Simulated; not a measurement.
```
Li Be
1.0
     2.76204    0.00000    0.00000
     0.00000    2.76204    0.00000
     0.00000    0.00000    2.76204
Li Be
1 1
Direct
  0.00000 0.00000 0.00000
  0.50000 0.50000 0.50000
```

Space group Pm-3m; a structure from a database of computed crystals, not necessarily the ambient phase; changed on purpose from its base cell (functional r2SCAN, strained and moved within the space group); computed pressure about 4 GPa in this cell; computed without spin polarisation.

All numbers below come from DFT r2SCAN, scalar-relativistic, plane waves, PAW.

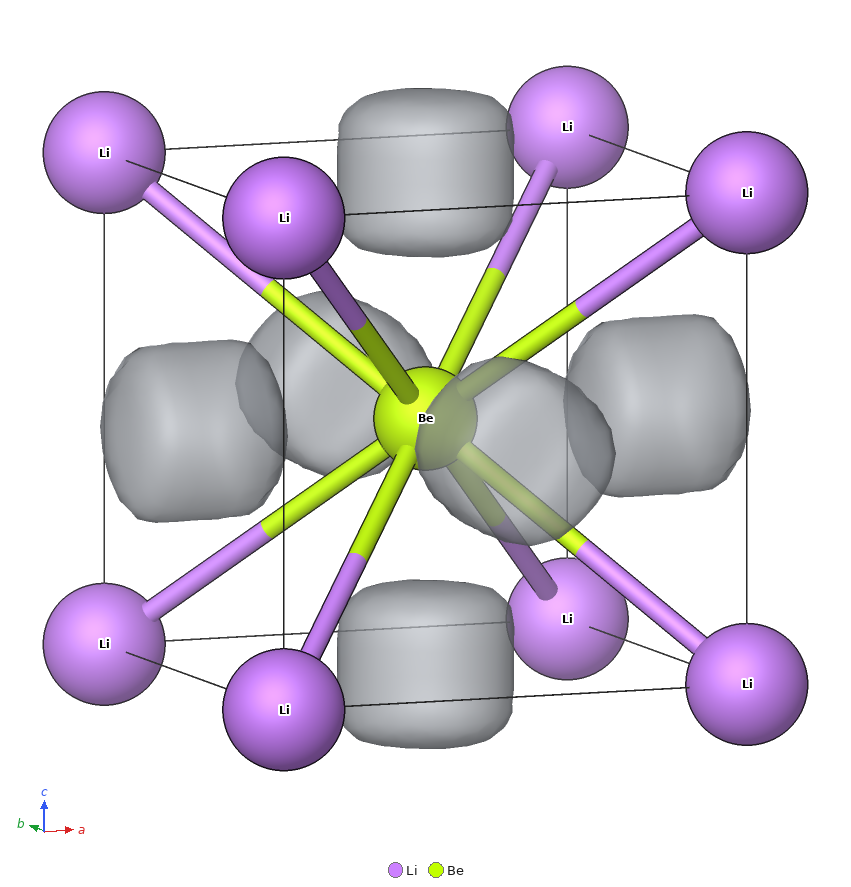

LiBe. Isosurface of the electron localisation function at 0.7 (grey), seen slightly off an axis. Core shells and regions of very low density are left out. Sticks mark near contacts.

Core electrons are frozen (PAW), and the valence fields are smoothed inside the atomic spheres.

**Identify the bonds, lone pairs and shells in this picture.**

The ELF exceeds this value in three pockets between the atoms, centred on no nucleus (multi-centre or interstitial), counted in one cell of 2 atoms. Any copies at cell faces, edges or corners count once.

Values along the shortest contacts:
Li–Be (2.39 Å): the ELF is about 0.50 at the midpoint.

**Metal or insulator at this level of theory?**

It has no gap at the Fermi level at this level of theory.

Cost: the r2SCAN single point behind this (2 atoms in its input) needed 7.1 s (wall time) on one thread (processor not recorded). Command: `dft run input.yaml --threads 1 --pin off --max-ram 1331MiB --backend cpu --events-out ev --progress --plain --runs-dir out`. The program was a development build.
